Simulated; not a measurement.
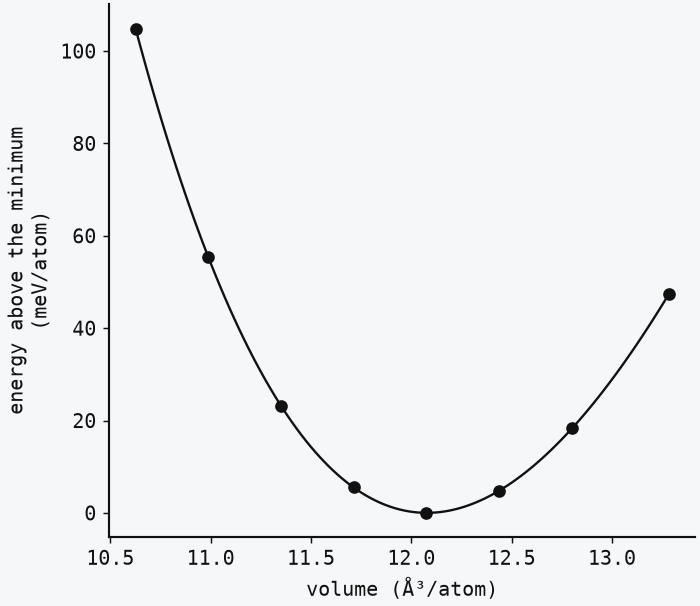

Plotted: energy above the minimum against volume.

Computed with an electronic-structure code: third-order Birch-Murnaghan fit to density functional energies at scaled volumes of the given relaxed cell, shape and atoms relaxed at each volume (as far as symmetry leaves them free); energies count from the fitted minimum; plane waves with PAW datasets, Γ-centred k mesh. Level: r2SCAN, no spin polarisation.

### For which of these solids was it computed?
A. Ti₃O, P6_3/mcm (No. 193)
B. SnO₂, P4_2/mnm (No. 136)
C. AlCu₃, Pm-3m (No. 221)

C, AlCu₃: energy above the minimum from 0.0 meV/atom to 104.8 meV/atom, V0 12.08 Å³/atom, B0 151 GPa. The others give: Ti₃O, energy above the minimum from 0.0 meV/atom to 116.1 meV/atom, V0 13.82 Å³/atom, B0 152 GPa; SnO₂, energy above the minimum from −0.1 meV/atom to 142.3 meV/atom, V0 12.09 Å³/atom, B0 201 GPa.

For Ti₃O, limits of the calculation: no spin polarisation, a magnetic state may lie lower.

Time and hardware: 24 of the runs behind this (inputs of 4 to 8 atoms) needed 20 s to 3.9 min of wall time each (median 39 s), on 1 to 2 threads of various Arm Neoverse and Intel Xeon processors. The hosts were shared, and the program was a development build.
